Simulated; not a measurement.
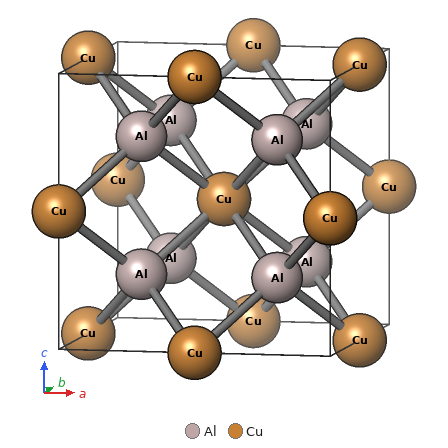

System: Al₂Cu, space group Fm-3m (No. 225). The picture shows the conventional cell.

Starting cell:
```yaml
crystal:
  lattice:
    - [-2.02460, 2.02460, 2.86300]
    - [2.02460, -2.02460, 2.86300]
    - [2.02460, 2.02460, -2.86300]
  atoms:
    - { symbol: Al, position: [0.75000, 0.25000, 0.50000] }
    - { symbol: Al, position: [0.25000, 0.75000, 0.50000] }
    - { symbol: Cu, position: [0.50000, 0.50000, 0.00000] }
```

Computed with an electronic-structure code: volume, enthalpy and cell of a crystal along a series of hydrostatic pressures at zero temperature, keeping its symmetry; changes are against the given cell; the k mesh follows the cell and the gap; plane waves with PAW datasets, Γ-centred k mesh; energies extrapolated to zero smearing. Level: PBEsol, no spin polarisation.

```csv
setting,value
wave cutoff,420 eV
occupations,Gaussian
k mesh at zero pressure,14×14×14
smearing width at zero pressure,0.1 eV
```

The change of b equals the change of a; the change of c equals the change of a.

Predict the volume change, change of a and enthalpy change against applied pressure. The applied pressure takes the values −1, 0, 1, 4, 12, 25, 50, 90 GPa.

The volume change falls from 0.98 % at applied pressure −1 GPa to −31.76 % at 90 GPa. The change of a falls from 0.33 % at applied pressure −1 GPa to −11.96 % at 90 GPa. The enthalpy change rises from −0.10 eV/atom at applied pressure −1 GPa to 7.00 eV/atom at 90 GPa. The solid is metallic at every point.

```
applied pressure (GPa)  volume change (%)  change of a (%)  enthalpy change (eV/atom)
                    -1               0.98             0.33                      -0.10
                     0               0.00             0.00                       0.00
                     1              -0.98            -0.33                       0.10
                     4              -3.53            -1.19                       0.38
                    12              -8.92            -3.07                       1.12
                    25             -15.33            -5.39                       2.23
                    50             -23.54            -8.56                       4.19
                    90             -31.76           -11.96                       7.00
```

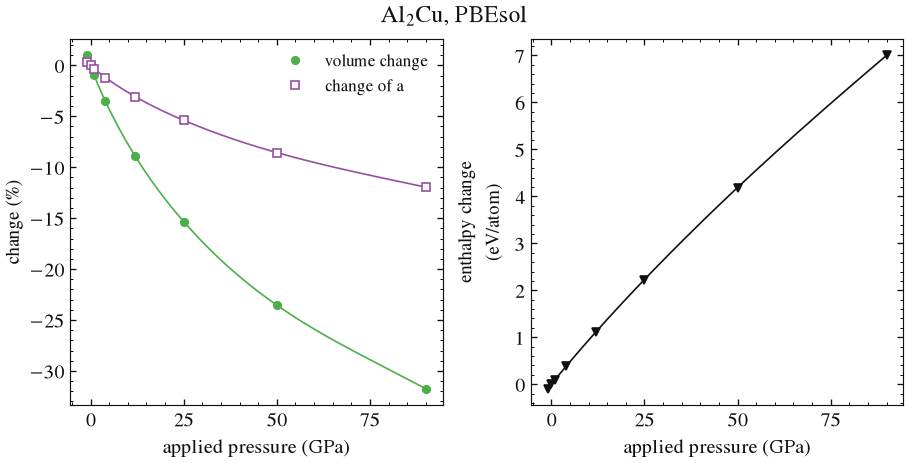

Keep in mind: far from the equilibrium volume; structure snapped to symmetry.

Time and hardware: 8 timed runs behind this (inputs of 3 atoms) needed 6.5 to 16 s of wall time each (median 7.6 s), on 1 to 2 threads of AMD EPYC 9R45 (Zen 5) or Intel Xeon Platinum 8488C (Sapphire Rapids). Of these: PBEsol cell relaxation, 16 s on 2 threads. Launch command of the longest: `dft run input.yaml --threads 2 --pin off --max-ram 5120MiB --backend cpu --events-out ev --progress --plain --runs-dir out`. The hosts were shared with other jobs. The program was a development build.
